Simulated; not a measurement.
# LiF (Pm-3m): band structure with RPBE+D3(BJ)

Aim: the band structure of LiF with RPBE+D3(BJ).

All numbers are computed with an electronic-structure code; they aren't measurements. Logs are shortened: lines on timing, memory, paths and dates and some standing lists are left out, and cuts for length are marked.

### 1 Starting point

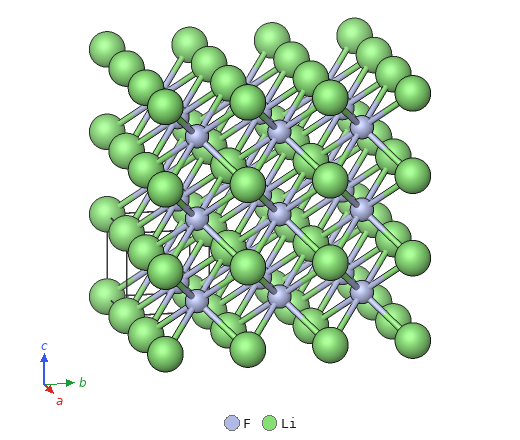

The structure, seen slightly off an axis (fluorine light blue, lithium green).

Measurements of this composition are mostly on another form, of space group No. 225.

### 2 Band structure, RPBE+D3(BJ)

File input.yaml:

```yaml
crystal:
  lattice:
    - [2.559533, 0.0, 0.0]
    - [0.0, 2.559533, 0.0]
    - [0.0, 0.0, 2.559533]
  atoms:
    - { symbol: F, position: [0.5, 0.5, 0.5] }
    - { symbol: Li, position: [0.0, 0.0, 0.0] }
kpoints:
  mp_grid: { grid: [10, 10, 10] }
  band_path:
    path:
      - [0.0, 0.0, 0.0]
      - [0.0, 0.5, 0.0]
      - [0.5, 0.5, 0.0]
      - [0.0, 0.0, 0.0]
      - [0.5, 0.5, 0.5]
      - [0.0, 0.5, 0.0]
    npoints: 8
scf:
  occupations: { method: gaussian, width: 0.1 }
hamiltonian:
  xc: rpbe
  dispersion: d3bj
  pseudopotentials: { kind: all_electron, lapw: { basis_error: 0.001 } }
output:
  forces: true
  stress: true
  eigenvalues: true
```

Potentials or basis: all-electron LAPW, scalar-relativistic.

Run with:

```
$ dft run input.yaml --threads 1 --pin off --max-ram 3072MiB --backend cpu --events-out ev --progress --plain --runs-dir out
```

What it wrote:

```text
Warning: RAYON_NUM_THREADS=1 ignored (pool sized by the plan → 1); use --threads N
LAPW: plane waves up to 7.979 Å⁻¹, error target 1.0e-3 eV per atom; small_component_spin mean_spin; Li in spheres of 0.958 Å, 3 of its electrons in bands, Dirac shells []; F in spheres of 1.259 Å, 7 of its electrons in bands, Dirac shells [] (how accurate: hamiltonian.pseudopotentials.lapw.basis_error, Limitations)
Engine: dft, aarch64-unknown-linux-gnu
Pseudopotentials: kind: all_electron
Pseudopotential: F, LAPW, valence charge 7, lapw/all_electron/scalar/gaussian/F, Koelling and Harmon's equation, gaussian nucleus
Pseudopotential: Li, LAPW, valence charge 3, lapw/all_electron/scalar/gaussian/Li, Koelling and Harmon's equation, gaussian nucleus
Functional definition: RPBE
  parameter kappa = 0.804
  parameter beta = 0.06672455060314922
  exchange = rpbe_x(kappa = kappa, mu = beta*pi^2/3)
  correlation = pbe_c(beta = beta)
Crystal: 2 atoms, lattice volume = 16.768 Å³
Basis set: ecut = 242.55862970888026 eV, 147 PW (Γ), exchange–correlation at level 2
Bands: 9, of which v1, the nominal top of the filled ones, is band 5 counted from 1 (4 counted from 0)
Symmetry: 48 space group operations
Space group: Pm-3m (ITA 221), of the structure as read, at distance tolerance 2.6e-5 Å
k-points: 56 of 1000
Non-local potential: F, projectors of the file, none
Non-local potential: Li, projectors of the file, none
Initial density: superposition of atomic densities (chi_scale 0.1, normalization cell, long waves kept (reshape's long-wave potential 0.00 eV rms))
Initial wavefunctions: plane waves of lowest kinetic energy (no species holds an atomic orbital)
Functional: x = rpbe, c = pbe(β = 0.06672455060314922)
iter 1 solved again at ethr=2.84e-3 eV; its pass at ethr=1.00e-1 eV (dr2=2.84e-1 eV) is discarded
SCF iter   1: F=—  HF=-2930.650671 eV  |F-HF|=—  |Δ(HF+E_count)|=         —  Δρ=3.95e-2  dr2=2.84e-1  ethr=2.84e-3  ⟨swp⟩=2.2  Hψ=3625  notcnv=0
preconditioner: auto → none  [insulator: Δε(μ)=9.224 eV  Ē_g=23.499 eV  σ=0.100 eV  W_gap=1.00  n_scr=6 (ndim 8)  ℏωp=25.6 eV  f_vac=0.000  D(μ)=0.00/eV (n_scr^D=0)  ε∞_Penn≈2.2]
iter 2 solved again at ethr=6.19e-5 eV; its pass at ethr=2.84e-3 eV (dr2=6.19e-3 eV) is discarded
SCF iter   2: F=—  HF=-2930.182648 eV  |F-HF|=—  |Δ(HF+E_count)|=   4.68e-1  Δρ=5.80e-3  dr2=6.20e-3  ethr=6.19e-5  ⟨swp⟩=2.0  Hψ=2648  notcnv=0
SCF iter   3: F=—  HF=-2930.116449 eV  |F-HF|=—  |Δ(HF+E_count)|=   6.62e-2  Δρ=8.36e-3  dr2=1.29e-2  ethr=6.19e-5  ⟨swp⟩=2.5  Hψ=1518  notcnv=0
SCF iter   4: F=—  HF=-2930.121231 eV  |F-HF|=—  |Δ(HF+E_count)|=         —  Δρ=7.85e-4  dr2=9.33e-5  ethr=6.19e-5  ⟨swp⟩=2.9  Hψ=1596  notcnv=0
the basis was enlarged: its passes take 103.6 KiB over the memory plan, 1 of 1 planned eigensolver slots
SCF iter   5: F=—  HF=-2930.121589 eV  |F-HF|=—  |Δ(HF+E_count)|=   3.58e-4  Δρ=1.95e-4  dr2=6.13e-6  ethr=9.33e-7  ⟨swp⟩=3.0  Hψ=1423  notcnv=0
SCF iter   6: F=-2930.121626 eV  HF=-2930.121626 eV  |F-HF|=7.54e-8  |Δ(HF+E_count)|=   3.68e-5  Δρ=1.21e-5  dr2=1.90e-8  ethr=6.13e-8  ⟨swp⟩=3.0  Hψ=1405  notcnv=0
SCF 1 converged in 6 iterations: F = -2930.121626 eV  dr2 = 1.90e-8
NSCF: frozen V_eff on 41 k-points
SCF converged after 6 iterations
Free energy (F): -2930.121626 eV
Harris-Foulkes:  -2930.121626 eV  (|F-HF|=7.54e-8)
Internal energy: -2930.121626 eV  (E = F + TS)
E sigma→0 (E₀):  -2930.121626 eV
Fermi energy:    5.962486 eV
--- Per-component energies (eV) ---
  E_band       = -115.942349
  E_kinetic    = 2925.931644
  E_xc         = -339.105706
  E_electrostatic = -5515.549995  (all electrons and nuclei)
  E_disp       = -1.397569  (pairwise vdW)
  E_smearing   = -0.000000  (= −TS)
  E_closure    = 0.000000  (closes the sum)
  E_atoms      = -2920.142077  (free atoms, spherical and without spin; not in F)
  Σ components = -2930.121626   (vs F -2930.121626, Δ=0.00e0)
  Basis errors (estimates in eV, not in F): energy 2.1e-4 per atom: plane waves 1.8e-4 (1.3e-4 summed), levels above the bands 0.0e0, relativity 5.3e-9, radial functions 2.6e-5, core shells 4.5e-10; eigenvalues (radial functions only) 4.7e-5; not estimated: angular momenta, meshes, grids; target (lapw.basis_error) 1.0e-3; muffin-tin radii Li 0.958 Å, F 1.259 Å
--- Forces (eV/Å), atoms counted from 1 ---
  atom   1  F     -0.00000000    -0.00000000    -0.00000000
  atom   2  Li     0.00000000    -0.00000000     0.00000000
  max |Σ_I F_I| component: 1.13e-31 eV/Å
--- Stress (GPa, compression-positive) ---
      -10.594187       0.000000       0.000000
        0.000000     -10.594187      -0.000000
        0.000000      -0.000000     -10.594187
  P = ⅓ Tr σ = -10.5942 GPa (-105.942 kbar)
--- Band table (eV; the first three rows and the last of 56) ---
  k-point 0: bands = ["-41.0355", "-18.7758", "1.4531", "1.4531", "1.4531", "9.8127", "21.2150", "21.2150", "23.2417"]
  k-point 1: bands = ["-41.0312", "-18.7352", "1.1057", "1.4885", "1.4885", "10.0573", "19.7773", "21.4429", "23.1981"]
  k-point 2: bands = ["-41.0202", "-18.6267", "0.2845", "1.5825", "1.5825", "10.5939", "18.1843", "22.1260", "23.0681"]
  k-point 55: bands = ["-40.9207", "-17.3920", "-0.1117", "-0.1117", "-0.1117", "13.5132", "13.5132", "13.5132", "26.4742"]
```

Wall time 3.8 s (1 thread of Arm Neoverse V2, shared host); peak memory 0.23 GiB.

Results:

- Free energy: -2930.1216 eV
- Pressure: -10.6 GPa
- Band gap on the k mesh: 7.70 eV, indirect (least direct gap 8.36 eV)
- Band gap along the path: 7.70 eV, indirect (least direct gap 8.36 eV)

Levels at the corners of the path, in eV from the valence-band top:
```tsv
point	band 2	band 3	band 4	band 5	band 6	band 7	band 8	band 9
Γ	-20.89	-0.66	-0.66	-0.66	7.70	19.10	19.10	21.13
X	-20.44	-3.62	-0.27	-0.27	9.37	14.21	20.51	20.51
M	-19.93	-3.19	-3.19	0.00	13.59	13.90	13.90	19.60
Γ	-20.89	-0.66	-0.66	-0.66	7.70	19.10	19.10	21.13
R	-19.50	-2.22	-2.22	-2.22	11.40	11.40	11.40	24.36
X	-20.44	-3.62	-0.27	-0.27	9.37	14.21	20.51	20.51
```

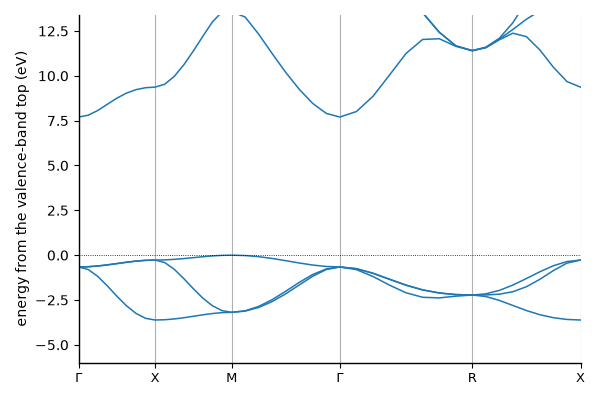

Bands along the path. Deeper bands lie below the picture.
